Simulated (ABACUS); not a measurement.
Band-structure run, with input and output: CaF₂ (part 1 of 2)

System: CaF₂ (Fm-3m, 3 atoms in the cell).
Method: Kohn-Sham DFT of a periodic cell, LDA, PseudoDojo NC SR 0.4.1 LDA stringent, no spin polarisation (ABACUS 3.10.1).

The structure derives from an entry of the Crystallography Open Database. It belongs to a series of runs on one base structure; here: bands on the converged density.

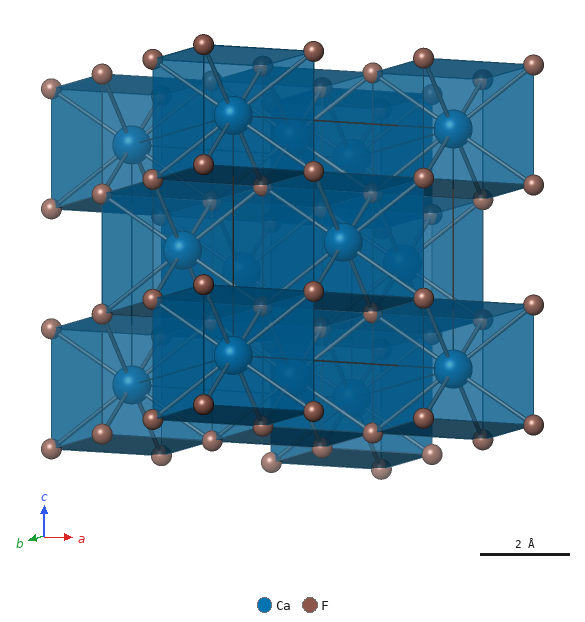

The structure as given in the input (polyhedral view of the cell 4 times as large as that of the calculation, set on its symmetry axes, seen at an oblique angle; polyhedra are completed across the faces of the cell).

**Input file**
```
INPUT_PARAMETERS
suffix              CaF2
calculation         nscf
basis_type          pw
pseudo_dir          ./
symmetry            -1
dft_functional      pz
ecutwfc             84.0
pseudo_rcut         10
nspin               1
nbands              22
ks_solver           dav
smearing_method     fd
smearing_sigma      0.00367493
scf_thr             1e-08
scf_nmax            100
mixing_type         broyden
mixing_beta         0.7
init_chg            file
pw_diag_thr         1e-07
out_band            1
kpar                4
```

**File STRU**
```
ATOMIC_SPECIES
Ca 40.0780 Ca.upf
F 18.9984 F.upf

LATTICE_CONSTANT
1.8897261246

LATTICE_VECTORS
-2.7310000000 0.0000000000 2.7310000000
0.0000000000 2.7310000000 2.7310000000
-2.7310000000 2.7310000000 0.0000000000

ATOMIC_POSITIONS
Direct

Ca
0.0
1
0.0000000000 0.0000000000 0.0000000000 1 1 1

F
0.0
2
0.2500000000 0.2500000000 0.2500000000 1 1 1
0.7500000000 0.7500000000 0.7500000000 1 1 1
```

**File KPT**
```
K_POINTS
12
Line
0.00000000 0.00000000 0.00000000 10 // G
0.50000000 0.00000000 0.50000000 10 // X
0.50000000 0.25000000 0.75000000 10 // W
0.37500000 0.37500000 0.75000000 10 // K
0.00000000 0.00000000 0.00000000 10 // G
0.50000000 0.50000000 0.50000000 10 // L
0.62500000 0.25000000 0.62500000 10 // U
0.50000000 0.25000000 0.75000000 10 // W
0.50000000 0.50000000 0.50000000 10 // L
0.37500000 0.37500000 0.75000000 1 // K
0.62500000 0.25000000 0.62500000 10 // U
0.50000000 0.00000000 0.50000000 1 // X
```

Launch command:
```bash
OMP_NUM_THREADS=1 mpirun -np 4 abacus > log
```

**What the program printed**
```
ABACUS v3.10.1

               Atomic-orbital Based Ab-initio Computation at UStc

 ------------------------------------------------------------------------------------

 READING GENERAL INFORMATION
                           global_out_dir = OUT.CaF2/
                           global_in_card = INPUT
                               pseudo_dir = ./
                              orbital_dir =
                                    DSIZE = 4
                                    GSIZE = 1

 READING UNITCELL INFORMATION
                                    ntype = 2
                  lattice constant (Bohr) = 1.88973
              lattice constant (Angstrom) = 1

 READING ATOM TYPE 1
                               atom label = Ca
                      L=0, number of zeta = 1
                      L=1, number of zeta = 1
                      L=2, number of zeta = 1
             number of atom for this type = 1

 READING ATOM TYPE 2
                               atom label = F
                      L=0, number of zeta = 1
                      L=1, number of zeta = 1
                      L=2, number of zeta = 1
             number of atom for this type = 2

                        TOTAL ATOM NUMBER = 3
DIRECT COORDINATES
    atom                   x                   y                   z     mag                  vx                  vy                  vz
taud_Ca1            0.0000000000        0.0000000000        0.0000000000  0.0000        0.0000000000        0.0000000000        0.0000000000
taud_F1            0.2500000000        0.2500000000        0.2500000000  0.0000        0.0000000000        0.0000000000        0.0000000000
taud_F2            0.7500000000        0.7500000000        0.7500000000  0.0000        0.0000000000        0.0000000000        0.0000000000

                          Volume (Bohr^3) = 274.911
                             Volume (A^3) = 40.7375

 Lattice vectors: (Cartesian coordinate: in unit of a_0)
               -2.731                  +0              +2.731
                   +0              +2.731              +2.731
               -2.731              +2.731                  +0
 Reciprocal vectors: (Cartesian coordinate: in unit of 2 pi/a_0)
            -0.183083           -0.183083           +0.183083
            +0.183083           +0.183083           +0.183083
            -0.183083           +0.183083           -0.183083
 The esolver type has been set to : ksdft_pw

                PAO radial cut off (Bohr) = 10

 Read in pseudopotential file is Ca.upf
                     pseudopotential type = NC
          exchange-correlation functional = SLAPWNOGXNOGC
                 nonlocal core correction = 1
                        valence electrons = 10
                                     lmax = 2
                           number of zeta = 3
                     number of projectors = 6
                           L of projector = 0
                           L of projector = 0
                           L of projector = 1
                           L of projector = 1
                           L of projector = 2
                           L of projector = 2
 XC functional updated to : pz
          exchange-correlation functional = PZ
                PAO radial cut off (Bohr) = 10

 Read in pseudopotential file is F.upf
                     pseudopotential type = NC
          exchange-correlation functional = SLA PW NOGXNOGC
                 nonlocal core correction = 1
                        valence electrons = 7
                                     lmax = 2
                           number of zeta = 2
                     number of projectors = 5
                           L of projector = 0
                           L of projector = 0
                           L of projector = 1
                           L of projector = 1
                           L of projector = 2
 XC functional updated to : pz
          exchange-correlation functional = PZ
     initial pseudo atomic orbital number = 13

 SETUP THE ELECTRONS NUMBER
            electron number of element Ca = 10
      total electron number of element Ca = 10
             electron number of element F = 7
       total electron number of element F = 14
            AUTOSET number of electrons:  = 24
                           occupied bands = 12
                                   NBANDS = 22
                                   NLOCAL = 27

%%%%%%%%%%%%%%%%%%%%%%%%%%%%%%%%%%%%%%%%%%%%%%%%%%%%%%%%%%%%%%%%%%%%%%%%%%%%%%%%%%%%%%%%%%%%%%%%%%%%%%%%%%
 Warning: the number of valence electrons in pseudopotential > 2 for Ca: [Ar] 4s2
 Pseudopotentials with additional electrons can yield (more) accurate outcomes, but may be less efficient.
 If you're confident that your chosen pseudopotential is appropriate, you can safely ignore this warning.
%%%%%%%%%%%%%%%%%%%%%%%%%%%%%%%%%%%%%%%%%%%%%%%%%%%%%%%%%%%%%%%%%%%%%%%%%%%%%%%%%%%%%%%%%%%%%%%%%%%%%%%%%%

 SETUP THE PLANE WAVE BASIS
 energy cutoff for charge/potential (unit:Ry) = 336
            fft grid for charge/potential = [ 45, 45, 45 ]
                        fft grid division = [ 1, 1, 1 ]
        big fft grid for charge/potential = [ 45, 45, 45 ]
                                     nbxx = 91125
                                     nrxx = 91125

 SETUP PLANE WAVES FOR CHARGE/POTENTIAL
                    number of plane waves = 28571
                         number of sticks = 1237

 PARALLEL PW FOR CHARGE/POTENTIAL
     PROC   COLUMNS(POT)             PW
        1           1237          28571
 --------------- sum -------------------
        1           1237          28571
                            number of |g| = 304
                                  max |g| = 30.3016
                                  min |g| = 0

----------- Double Check Mixing Parameters Begin ------------
mixing_type: broyden
mixing_beta: 0.7
mixing_gg0: 1
mixing_gg0_min: 0.1
mixing_ndim: 8
----------- Double Check Mixing Parameters End ------------

 SETUP K-POINTS
                                    nspin = 1
                                   nkstot = 102
K-POINTS DIRECT COORDINATES
 KPOINTS    DIRECT_X    DIRECT_Y    DIRECT_Z  WEIGHT
       1  0.00000000  0.00000000  0.00000000  1.0000
       2  0.05000000  0.00000000  0.05000000  1.0000
       3  0.10000000  0.00000000  0.10000000  1.0000
       4  0.15000000  0.00000000  0.15000000  1.0000
       5  0.20000000  0.00000000  0.20000000  1.0000
       6  0.25000000  0.00000000  0.25000000  1.0000
       7  0.30000000  0.00000000  0.30000000  1.0000
       8  0.35000000  0.00000000  0.35000000  1.0000
       9  0.40000000  0.00000000  0.40000000  1.0000
      10  0.45000000  0.00000000  0.45000000  1.0000
      11  0.50000000  0.00000000  0.50000000  1.0000
      12  0.50000000  0.02500000  0.52500000  1.0000
      13  0.50000000  0.05000000  0.55000000  1.0000
      14  0.50000000  0.07500000  0.57500000  1.0000
      15  0.50000000  0.10000000  0.60000000  1.0000
      16  0.50000000  0.12500000  0.62500000  1.0000
      17  0.50000000  0.15000000  0.65000000  1.0000
      18  0.50000000  0.17500000  0.67500000  1.0000
      19  0.50000000  0.20000000  0.70000000  1.0000
      20  0.50000000  0.22500000  0.72500000  1.0000
      21  0.50000000  0.25000000  0.75000000  1.0000
      22  0.48750000  0.26250000  0.75000000  1.0000
      23  0.47500000  0.27500000  0.75000000  1.0000
      24  0.46250000  0.28750000  0.75000000  1.0000
      25  0.45000000  0.30000000  0.75000000  1.0000
      26  0.43750000  0.31250000  0.75000000  1.0000
      27  0.42500000  0.32500000  0.75000000  1.0000
      28  0.41250000  0.33750000  0.75000000  1.0000
      29  0.40000000  0.35000000  0.75000000  1.0000
      30  0.38750000  0.36250000  0.75000000  1.0000
[... 72 further k points ...]

           k-point number in this process = 26
       minimum distributed K point number = 25

[... K-POINTS CARTESIAN COORDINATES: 26 rows ...]

[... K-POINTS DIRECT COORDINATES: 26 rows ...]

 SETUP PLANE WAVES FOR WAVE FUNCTIONS
     energy cutoff for wavefunc (unit:Ry) = 84
              fft grid for wave functions = [ 45, 45, 45 ]
                    number of plane waves = 4477
                         number of sticks = 361

 PARALLEL PW FOR WAVE FUNCTIONS
     PROC   COLUMNS(POT)             PW
        1            361           4477
 --------------- sum -------------------
        1            361           4477

 SETUP NONLOCAL PSEUDOPOTENTIALS IN PLANE WAVE BASIS
 Ca non-local projectors:
 projector 1 L=0
 projector 2 L=0
 projector 3 L=1
 projector 4 L=1
 projector 5 L=2
 projector 6 L=2
 F non-local projectors:
 projector 1 L=0
 projector 2 L=0
 projector 3 L=1
 projector 4 L=1
 projector 5 L=2
      TOTAL NUMBER OF NONLOCAL PROJECTORS = 44

 Init Non-Local PseudoPotential table :
 Init Non-Local-Pseudopotential done.

                                     npwx = 3599

 Make real space PAO into reciprocal space.
       max mesh points in Pseudopotential = 1001
     dq(describe PAO in reciprocal space) = 0.01
                                    max q = 1104

 number of pseudo atomic orbitals for Ca is 3
WARNING: norm of atomic wavefunction # 3 of atomic type Ca is 0.998927, renormalized

 number of pseudo atomic orbitals for F is 2

 -------------------------------------------
 NONSELF-CONSISTENT
 -------------------------------------------
                                 init_chg = file
 try to read charge from file
 Read in the charge density: OUT.CaF2//CaF2-CHARGE-DENSITY.restart
```

The ABACUS run behind this: 3 atoms in its input, one SCF iteration, on 4 MPI ranks of AMD EPYC 9R14 (Zen 4).
